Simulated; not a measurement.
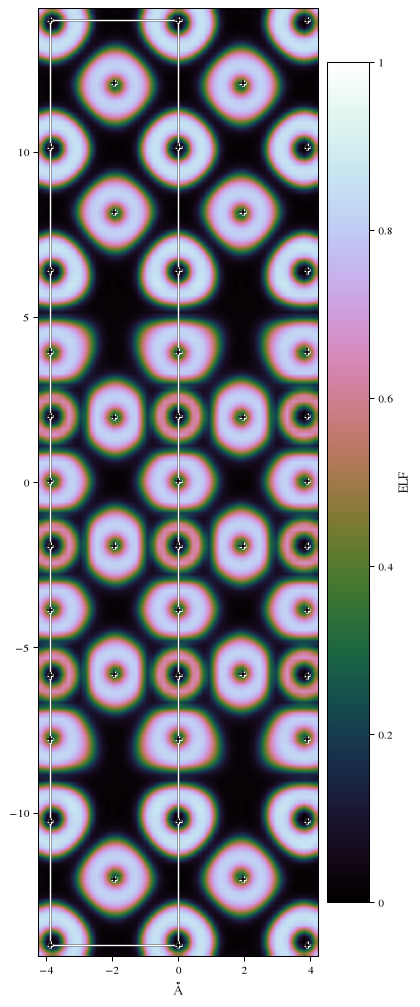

The ELF on a plane through atoms (crosses mark nuclei in the plane).

Theory: DFT PBEsol, scalar-relativistic, plane waves, PAW.

Candidates:
A. Cs₃Bi₂Br₉, a = 7.68 Å, b = 7.68 Å, c = 9.58 Å, α = 90.00°, β = 90.00°, γ = 120.00°. Space group P-3m1.
B. CaMoO₄, a = 5.20 Å, b = 5.20 Å, c = 11.31 Å, α = 90.00°, β = 90.00°, γ = 90.00°. Space group I4₁/a; computed without spin polarisation.
C. Sr₄Ti₃O₁₀, a = 3.89 Å, b = 3.89 Å, c = 27.98 Å, α = 90.00°, β = 90.00°, γ = 90.00°. Space group I4/mmm; a structure from a database of computed crystals, not necessarily the ambient phase; computed without spin polarisation.

Q: Which system is this?

A: Candidate C: Sr₄Ti₃O₁₀ on the (100) plane of the conventional cell, which holds Sr, Ti and O. Ti–O (1.94 Å): the ELF peaks at about 0.85 in the valence shell of O, 0.6 Å from its nucleus, and is about 0.20 at the midpoint; no shared electron pair shows on this line. Sr–O (2.46 Å): the ELF peaks at about 0.85 in the valence shell of O, 0.6 Å from its nucleus, and drops to about 0.10 between the two atoms: a closed-shell, largely ionic contact.

Wall times: PBEsol cell relaxation (2 runs, 12 to 14 atoms), 35 to 55 s each on 4 to 8 threads of Intel Xeon Platinum 8488C (Sapphire Rapids); PBEsol single point (17 atoms), 7 min on 4 threads of Arm Neoverse N1. This isn't a like-for-like benchmark. The hosts were shared, so the times are rough. The program was a development build.
